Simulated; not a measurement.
Consider this structure.

```xyz
3
Lattice="3.7240 0.0000 0.0000 -1.8620 3.2251 0.0000 0.0000 0.0000 5.0620" Properties=species:S:1:pos:R:3 pbc="T T T"
Pt    0.0000    0.0000    0.0000
Se    0.0000    2.1501    1.2655
Se    1.8620    1.0750    3.7965
```

Q: Interpret the file: composition, symmetry and coordination.

A: The formula is PtSe₂. The structure has P-3m1 (No. 164) symmetry and a primitive hexagonal lattice. It belongs to the family called cadmium iodide (CdI₂, 1T) type. Counting shared atoms by their share gives 1 Pt, 2 Se, or 3 atoms. Each Pt atom is coordinated by six Se in a distorted octahedral arrangement at 2.49 Å. The Se atoms are each bonded to three Pt in a trigonal pyramidal arrangement at 2.49 Å. The contacts within bonding distance build PtSe2 layers parallel to (001).

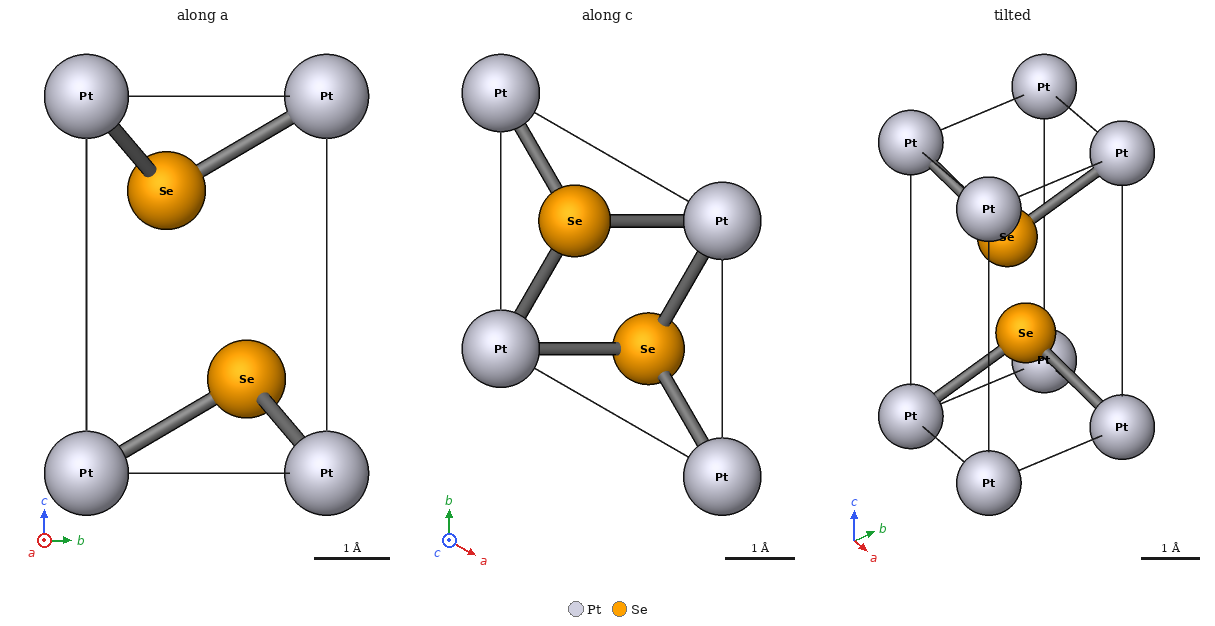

View along the a axis, along the c axis and slightly off an axis, drawn as a ball-and-stick model. Lines trace the edges of the conventional unit cell.

The model was built from a structure as deposited in the Crystallography Open Database. Earlier steps of the study, as a rule a relaxation of our own, may have changed the cell and positions, so they can lie some per cent off the listed ones. It was run through an electronic-structure code as a DFT input.

Run time: the PBE+D3(BJ) single point behind this (9 atoms in its input) took 2.9 min on 2 threads of Arm Neoverse V2, with a peak memory of 2.8 GiB. Launch command: `dft run input.yaml --threads 2 --pin off --max-ram 5120MiB --backend cpu --events-out ev --progress --plain --runs-dir out`. The host was shared with other jobs. The program was a development build.
